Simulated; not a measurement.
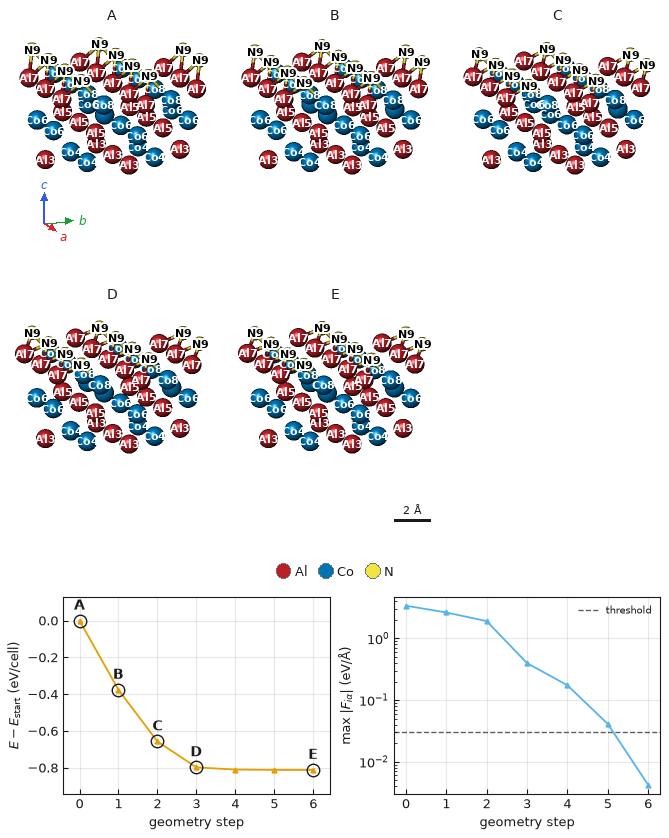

Frames of a constrained relaxation of a slab of composition Al₄Co₄N (cut from the Pm-3m phase), marked on the history of the run. A ball-and-stick model of the atoms within 5.8 Å of the atom that moves most (axes of the 3 × 2 repeat of the cell, outlined in the plane, without the vacuum), seen slightly off an axis.

Case: N put at a hollow Al-Co-Al site. The slab is the (1 1 0) face of AlCo with N on it. 4 atoms are held fixed.

Theory: DFT PBEsol, scalar-relativistic, plane waves, PAW.

The input:
```yaml
crystal:
  lattice:
    - [2.822585536, 0.0, 0.0]
    - [0.0, 3.991738746, 0.0]
    - [0.0, 0.0, 24.987608119]
  atoms:
    - { symbol: Al, position: [0.0, 0.5, 0.3401686131] }
    - { symbol: Co, position: [0.5, 0.0, 0.3401686131] }
    - { symbol: Al, position: [0.0, 0.0, 0.4200429798] }
    - { symbol: Co, position: [0.5, 0.5, 0.4200429798] }
    - { symbol: Al, position: [0.0, 0.5, 0.4998635796] }
    - { symbol: Co, position: [0.5, 0.0, 0.4991833069] }
    - { symbol: Al, position: [0.0, 0.0, 0.5836987154] }
    - { symbol: Co, position: [0.5, 0.5, 0.576274057] }
    - { symbol: "N", position: [0.5, 0.1666666667, 0.6349241066] }
basis:
  ecutwfc: 420
kpoints:
  mp_grid: { grid: [10, 7, 1] }
hamiltonian:
  xc: pbesol
scf:
  occupations: { method: gaussian, width: 0.1 }
output:
  forces: true
  eigenvalues: true
  write_density: true
  write_potential: true
  elf: true
  volumetric_format: npy
relax:
  adjacent_minimum: "off"
  f_tol: 0.03
  max_steps: 70
  constraints: [{ sites: [0, 1, 2, 3] }]
efield:
  axis: 3
  dipole_correction: true
  ramp_width: 0.04
```

Run as
```bash
dft run input.yaml --threads 2 --pin off --max-ram 5120MiB --backend cpu --events-out ev --progress --plain --runs-dir out
```

Q: What happens along the run?

A: The atom that moves furthest is Al7 (0.35 Å at 50° to the normal (+c side)). By element the largest moves are Al 0.35 Å, N 0.27 Å, Co 0.19 Å. The cell doesn't change. Near-neighbour distances that change, for instance: Co8–N9 1.979 → 1.706 Å, Al7–N9 2.018 → 1.857 Å, Al7–Co8 2.451 → 2.562 Å, Co4–Al5 2.443 → 2.404 Å. Bond angles that change, for instance: Al7–N9–Co8 75.6° → 91.8°, N9–Al7–N9 88.7° → 98.9°, Al7–N9–Al7 88.7° → 98.9°. Over 6 geometry steps the energy falls by 0.812 eV per cell of the calculation. Largest force component left free by the constraints: 3.4 eV/Å at the start, 0.0042 eV/Å at the end. From step 0 to 1: N9 moves most (0.11 Å), energy −0.376 eV per cell of the calculation. From step 1 to 2: N9 moves most (0.19 Å), energy −0.281 eV per cell of the calculation. From step 2 to 3: Al7 moves most (0.20 Å), energy −0.141 eV per cell of the calculation. From step 3 to 6: N9 moves most (0.03 Å), energy −14.1 meV per cell of the calculation.

```json
{"step": "0", "E − E(0), meV/atom": "0.00", "largest force component, eV/Å": "3.3989"}
{"step": "1", "E − E(0), meV/atom": "-41.80", "largest force component, eV/Å": "2.6410"}
{"step": "2", "E − E(0), meV/atom": "-72.99", "largest force component, eV/Å": "1.9116"}
{"step": "3", "E − E(0), meV/atom": "-88.62", "largest force component, eV/Å": "0.3986"}
{"step": "4", "E − E(0), meV/atom": "-89.97", "largest force component, eV/Å": "0.1741"}
{"step": "5", "E − E(0), meV/atom": "-90.17", "largest force component, eV/Å": "0.0411"}
{"step": "6", "E − E(0), meV/atom": "-90.19", "largest force component, eV/Å": "0.0042"}
```

Limits of the set-up: the cell has an odd number of electrons but was run without spin polarisation; the periodic images lie only 2.8 Å apart, so the values are limited by the cell's size.

Timing: the PBEsol relaxation behind this (9 atoms in its input) took 8.5 min of wall time on 2 threads of Intel Xeon at 2.5 GHz (Skylake/Cascade Lake), with a peak memory of 0.68 GiB. The host was shared, and the program was a development build.
